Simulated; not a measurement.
Consider CaAl₁₅O₂₄ (cell charge −1, with a compensating background) (cell with a defect).

Input file:

```
crystal:
  lattice:
    - [-4.7738611996, -2.7561900487, 4.3382850848]
    - [4.7738611996, -2.7561900487, 4.3382850848]
    - [0.0, 5.5123800973, 4.3382850848]
  atoms:
    - { symbol: Ca, position: [0.1272303408, 0.1272303408, 0.1272303408] }
    - { symbol: Al, position: [0.6478296208, 0.6463578924, 0.1485115078] }
    - { symbol: Al, position: [0.6463578924, 0.1485115078, 0.6478296208] }
    - { symbol: Al, position: [0.1485115078, 0.6478296208, 0.6463578924] }
    - { symbol: Al, position: [0.3451647562, 0.3451647562, 0.3451647562] }
    - { symbol: Al, position: [0.8480262327, 0.8463991298, 0.3585190495] }
    - { symbol: Al, position: [0.8463991298, 0.3585190495, 0.8480262327] }
    - { symbol: Al, position: [0.3585190495, 0.8480262327, 0.8463991298] }
    - { symbol: Al, position: [0.648715499, 0.648715499, 0.648715499] }
    - { symbol: Al, position: [0.1499108178, 0.1466087657, 0.6437278882] }
    - { symbol: Al, position: [0.1466087657, 0.6437278882, 0.1499108178] }
    - { symbol: Al, position: [0.6437278882, 0.1499108178, 0.1466087657] }
    - { symbol: Al, position: [0.8523339443, 0.8523339443, 0.8523339443] }
    - { symbol: Al, position: [0.3536284123, 0.3555959555, 0.8487143632] }
    - { symbol: Al, position: [0.3555959555, 0.8487143632, 0.3536284123] }
    - { symbol: Al, position: [0.8487143632, 0.3536284123, 0.3555959555] }
    - { symbol: O, position: [0.4044149517, 0.5996717928, 0.7491833927] }
    - { symbol: O, position: [0.9068440716, 0.0987747543, 0.7571684329] }
    - { symbol: O, position: [0.8985077256, 0.5940461078, 0.2502382415] }
    - { symbol: O, position: [0.4142740086, 0.0922861746, 0.2610295892] }
    - { symbol: O, position: [0.4074885959, 0.2572863985, 0.5897292206] }
    - { symbol: O, position: [0.9027317605, 0.7462823846, 0.6020872024] }
    - { symbol: O, position: [0.8656132646, 0.2780942377, 0.0964679644] }
    - { symbol: O, position: [0.405904049, 0.7577711634, 0.0968303392] }
    - { symbol: O, position: [0.5996717928, 0.7491833927, 0.4044149517] }
    - { symbol: O, position: [0.0922861746, 0.2610295892, 0.4142740086] }
    - { symbol: O, position: [0.0987747543, 0.7571684329, 0.9068440716] }
    - { symbol: O, position: [0.5940461078, 0.2502382415, 0.8985077256] }
    - { symbol: O, position: [0.7491833927, 0.4044149517, 0.5996717928] }
    - { symbol: O, position: [0.2502382415, 0.8985077256, 0.5940461078] }
    - { symbol: O, position: [0.2610295892, 0.4142740086, 0.0922861746] }
    - { symbol: O, position: [0.7571684329, 0.9068440716, 0.0987747543] }
    - { symbol: O, position: [0.2572863985, 0.5897292206, 0.4074885959] }
    - { symbol: O, position: [0.7577711634, 0.0968303392, 0.405904049] }
    - { symbol: O, position: [0.7462823846, 0.6020872024, 0.9027317605] }
    - { symbol: O, position: [0.2780942377, 0.0964679644, 0.8656132646] }
    - { symbol: O, position: [0.5897292206, 0.4074885959, 0.2572863985] }
    - { symbol: O, position: [0.0964679644, 0.8656132646, 0.2780942377] }
    - { symbol: O, position: [0.0968303392, 0.405904049, 0.7577711634] }
    - { symbol: O, position: [0.6020872024, 0.9027317605, 0.7462823846] }
  host:
    lattice:
      - [2.3869305998, 1.3780950243, 4.3382850848]
      - [-2.3869305998, 1.3780950243, 4.3382850848]
      - [0.0, -2.7561900487, 4.3382850848]
    atoms:
      - { symbol: Al, position: [0.1479209713, 0.1479209713, 0.1479209713] }
      - { symbol: Al, position: [0.3520790287, 0.3520790287, 0.3520790287] }
      - { symbol: Al, position: [0.6479209713, 0.6479209713, 0.6479209713] }
      - { symbol: Al, position: [0.8520790287, 0.8520790287, 0.8520790287] }
      - { symbol: O, position: [0.944140145, 0.555859855, 0.25] }
      - { symbol: O, position: [0.444140145, 0.75, 0.055859855] }
      - { symbol: O, position: [0.555859855, 0.25, 0.944140145] }
      - { symbol: O, position: [0.25, 0.944140145, 0.555859855] }
      - { symbol: O, position: [0.75, 0.055859855, 0.444140145] }
      - { symbol: O, position: [0.055859855, 0.444140145, 0.75] }
total_charge: -1
basis:
  ecutwfc: 420
  xc_grid: 2
kpoints:
  mp_grid: { grid: [2, 2, 2], shift: [0.5, 0.5, 0.5] }
hamiltonian:
  xc: pbesol
scf:
  occupations: { method: gaussian, width: 0.02 }
output:
  forces: true
  stress: false
  eigenvalues: true
  charged_corrections:
    defect_position: [0.14792097, 0.14792097, 0.14792097]
    epsilon: [[9.717, 0.0, 0.0], [0.0, 9.717, 0.0], [0.0, 0.0, 11.8055]]
  write_density: true
  write_potential: true
  elf: true
  volumetric_format: npy
relax:
  adjacent_minimum: "off"
  f_tol: 0.03
  max_steps: 40
```

Command:

```sh
dft run input.yaml --threads 8 --pin off --max-ram 16384MiB --backend cpu --events-out ev --progress --plain --runs-dir out
```

The fields are those of the run's last geometry, not of the input's.

Level of theory: DFT PBEsol, scalar-relativistic, plane waves, PAW.

Question: What will maps of the valence pseudo-density and electron localisation function show?

Answer: Al–O (1.83 Å): ρ at the midpoint is about 0.68 e/Å³; the ELF peaks at about 0.85 in the valence shell of O, 0.7 Å from its nucleus, and is about 0.80 at the midpoint.
Al–O (1.86 Å): ρ at the midpoint is about 0.64 e/Å³; the ELF peaks at about 0.85 in the valence shell of O, 0.7 Å from its nucleus, and is about 0.80 at the midpoint.
Al–O (1.94 Å): ρ is about 0.55 e/Å³ halfway; the ELF peaks at about 0.85 in the valence shell of O, 0.7 Å from its nucleus, and is about 0.80 at the midpoint.
Al–O (1.98 Å): ρ at the midpoint is about 0.5 e/Å³; the ELF peaks at about 0.85 in the valence shell of O, 0.7 Å from its nucleus, and is about 0.75 at the midpoint.

Question: Metal or insulator at this level of theory?

Answer: It is gapped, with a Kohn–Sham gap of 6.7 eV at the computed k-points (the band edges may lie off the mesh, which would make the gap smaller).

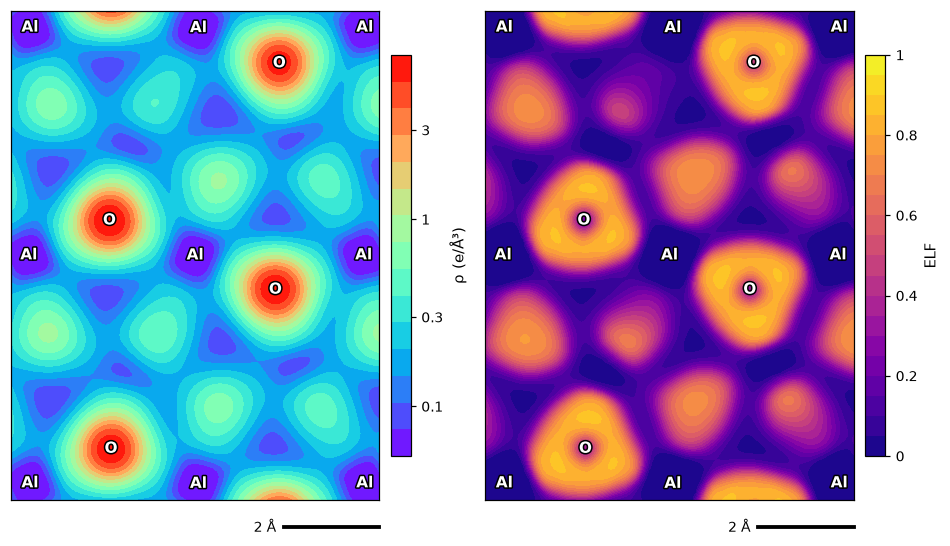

Computed valence pseudo-density and electron localisation function on the (101) plane of the calculation cell, in this order. Atoms just off the plane (Al, 0.5 Å away and O, 0.8 Å away) can leave unmarked features too.

Core electrons are frozen (PAW), and the valence fields are smoothed inside the atomic spheres.

The PBEsol relaxation behind this (40 atoms in its input) took 11 s on 8 threads of Arm Neoverse V2, with a peak memory of 0.64 GiB. The machine was shared, and the program was a development build.
